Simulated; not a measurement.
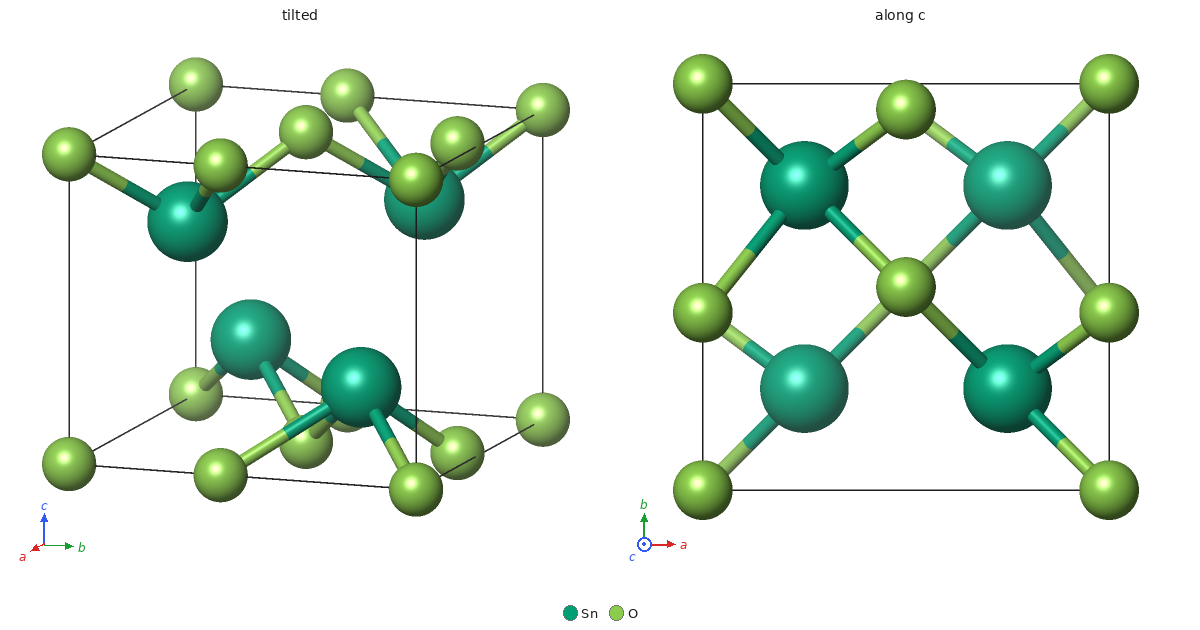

Ball-and-stick model, viewed slightly off an axis and along the c axis. The conventional unit cell is drawn as a box.

Bonding distances used: O–Sn up to 2.67 Å (cut-off distances).

The composition is SnO.

Which atoms are bonded to Sn?

Each Sn has four O.

Describe the connectivity.

The contacts within bonding distance build SnO layers parallel to (001).

It goes back to a structure as deposited in the Crystallography Open Database. The cell was then strained or its atoms displaced on purpose. The program was used for an electronic-structure calculation on it.

At this level of theory the run's own cell isn't at rest (forces up to 3.3 eV/Å), so its distances can differ from those at equilibrium, the more so the softer the solid.

Time and hardware: the PBEsol+D3(BJ) single point behind this (4 atoms in its input) took 35 s of wall time on one thread of Intel Xeon 6975P-C (Granite Rapids), with a peak memory of 0.8 GiB. The host was shared with other jobs. The program was a development build.
